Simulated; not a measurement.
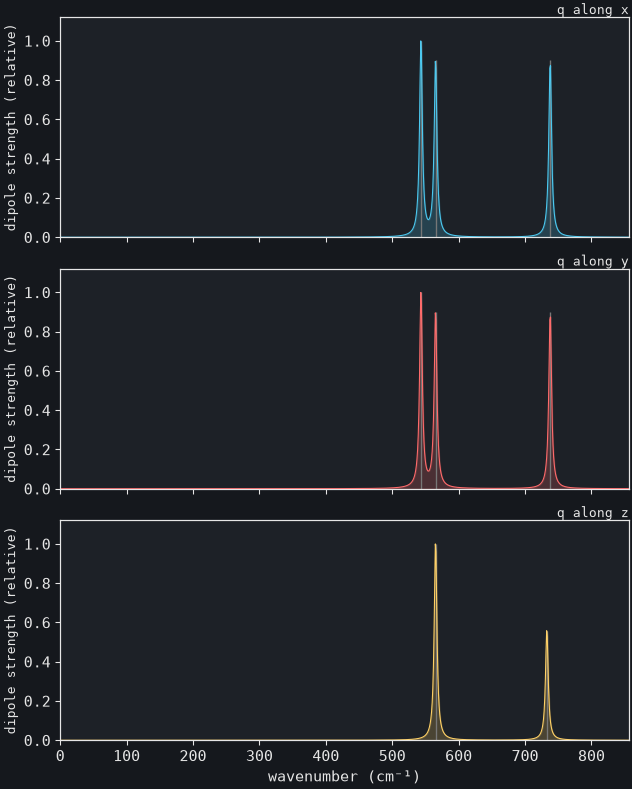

The plot gives the computed polar optical modes, transverse and longitudinal, for each direction of approach to the zone centre for GaN, space group P6_3mc (No. 186). Lines are broadened by Lorentzians of 4.9 cm⁻¹ full width; each panel is scaled to its strongest line.

The given structure:
```cif
data_structure
_symmetry_space_group_name_H-M 'P 1'
_symmetry_Int_Tables_number 1
_cell_length_a 3.1560
_cell_length_b 3.1560
_cell_length_c 5.1426
_cell_angle_alpha 90.000
_cell_angle_beta 90.000
_cell_angle_gamma 120.000
_cell_volume 44.36
loop_
_atom_site_label
_atom_site_type_symbol
_atom_site_fract_x
_atom_site_fract_y
_atom_site_fract_z
_atom_site_occupancy
Ga1 Ga 0.33333 0.66667 0.99924 1
Ga2 Ga 0.66667 0.33333 0.49924 1
N1 N 0.33333 0.66667 0.37576 1
N2 N 0.66667 0.33333 0.87576 1
```

How it was computed, with an electronic-structure code: optical phonons of an insulator on the approach to the zone centre along x, y and z with the field of polar modes, imaginary frequencies are negative; plane waves with PAW datasets. Level: PBEsol, no spin polarisation.

- wave cutoff: 420 eV
- k mesh: 12×12×6
- occupations: fixed
- pressure: 5 GPa

Q: Where do the polar lines stronger than 2 % of the strongest lie for each direction?

A: Along x the polar lines lie at 543.2, 565.2, 737.8 cm⁻¹; along y the polar lines lie at 543.2, 565.2, 737.8 cm⁻¹; along z the polar lines lie at 565.2, 732.8 cm⁻¹.

Note: response not fully shown to be converged on the k mesh.

Time and hardware: the PBEsol phonon run behind this needed 1.7 min on one thread of AMD EPYC 9R45 (Zen 5), with a peak memory of 1.4 GiB. Launch command: `dft run input.yaml --threads 1 --pin off --max-ram 3072MiB --backend cpu --events-out ev --progress --plain --runs-dir out`. The host was shared with other jobs. The program was a development build.
